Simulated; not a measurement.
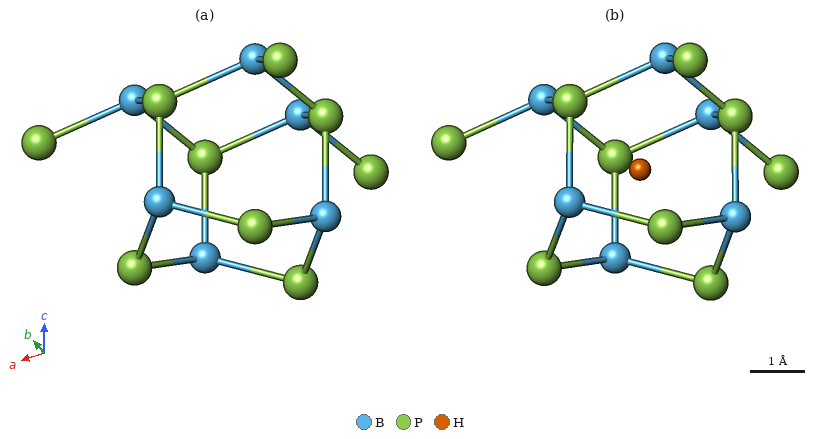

Left: perfect BP. Right: the same region with one point defect, after relaxing the atoms in a supercell of 48 sites. Style: ball-and-stick. Shown: the atoms within 3.8 Å of one point, from a free direction.

These are results of DFT PBE, scalar-relativistic, plane waves, PAW, not measurements. Set-up: plane-wave cutoff 420 eV; k-point mesh 2 × 2 × 2; occupations gaussian; smearing width 0.01 eV; mesh shifted by (0.5, 0.5, 0.5); collinear spin. The cell is small and the k-mesh coarse, so the numbers are rough. The axes drawn are those of the host's conventional cell.

Which defect is it?

Answer. An extra hydrogen atom is put between the host's atoms (an interstitial).

The charge state of the cell is 0.

What does the relaxation do around it?

Answer. The H atom starts with 3 P at 2.05 Å, 6 B at 2.15 to 2.41 Å around its place and ends with 3 P at 2.04 Å, 6 B at 2.15 to 2.43 Å. The cell's net moment is 1.00 μB. Relaxing the atoms from the host's sites lowers the energy by 0.02 eV. At a tolerance of 0.02 Å the relaxed supercell has space group R3.

Wall times, where recorded: PBE single point (48 atoms), 6.1 s; PBE relaxation (49 atoms), 88 s. They ran on 4 threads of Arm Neoverse V1. This isn't a like-for-like benchmark. The machines were shared, so the times are rough. The program was a development build.
